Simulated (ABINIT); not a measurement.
Consider CoO.

Input

```
# Pseudopotentials
pp_dirpath "./"
pseudos "Co.GGA_PBE-JTH.xml, O.GGA_PBE-JTH.xml"

# Structure
acell 3*1.0
rprim
     0.0000000000     4.0279512346     4.0279512346
     4.0279512346     0.0000000000     4.0279512346
     4.0279512346     4.0279512346     0.0000000000
ntypat 2
znucl 27 8
natom 2
typat 1 2
xred
     0.0000000000     0.0000000000     0.0000000000
     0.5000000000     0.5000000000     0.5000000000

# Plane-wave basis
ecut 31.0
pawecutdg 53.0

# k points
kptopt 1
ngkpt 11 11 11
nshiftk 1
shiftk 0.0 0.0 0.0

# Exchange and correlation
ixc -497498
usekden 1
pawxcdev 0

# Bands and occupations
nband 16
occopt 3
tsmear 0.00183747

# Spin
nsppol 2
spinat
     0.0000000000     0.0000000000     2.0000000000
     0.0000000000     0.0000000000     0.0000000000

# SCF cycle
nstep 100
tolvrs 1.0e-7

# Output
iomode 3
prtwf 0
prteig 0
prtebands 0
enunit 1
prtden 1
prtvha 1
prtvclmb 1
prtpot 1
```

Command:

```sh
mpirun --bind-to none -np 4 abinit run.abi > log 2>&1
```

Below, planes, directions and counts refer to the conventional cell (a = 4.26 Å, b = 4.26 Å, c = 4.26 Å, α = 90.00°, β = 90.00°, γ = 90.00°).

Space group Fm-3m; computed pressure about −8 GPa in this cell; spin-polarised.

The calculation used Kohn-Sham DFT of a periodic cell, r2SCAN, JTH PAW PBE v2.0 in ABINIT 10.8.3.

### Predict the valence pseudo-density and spin density between the atoms.

Co–O (2.13 Å): the density is about 0.41 e/Å³ at the midpoint.
The spin density sits on Co: +2.7 μB (×4) in one cell of 8 atoms, with smaller moments on other sites: O (up to +0.27 μB): parallel moments, as they must be, since the calculation's own cell holds one magnetic site. The cell of the calculation (2 atoms) carries 3.0 μB of net spin moment.

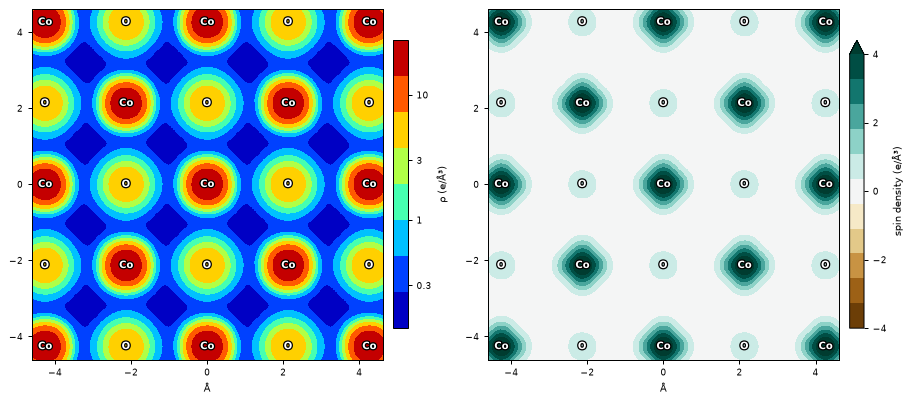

Computed valence pseudo-density and spin density on the (100) plane of the conventional cell, in this order. 

A run of the r2SCAN single point behind this (2 atoms in its input) took 2.1 min on 4 MPI ranks of Arm Neoverse V1. The host was shared, so the time is rough.
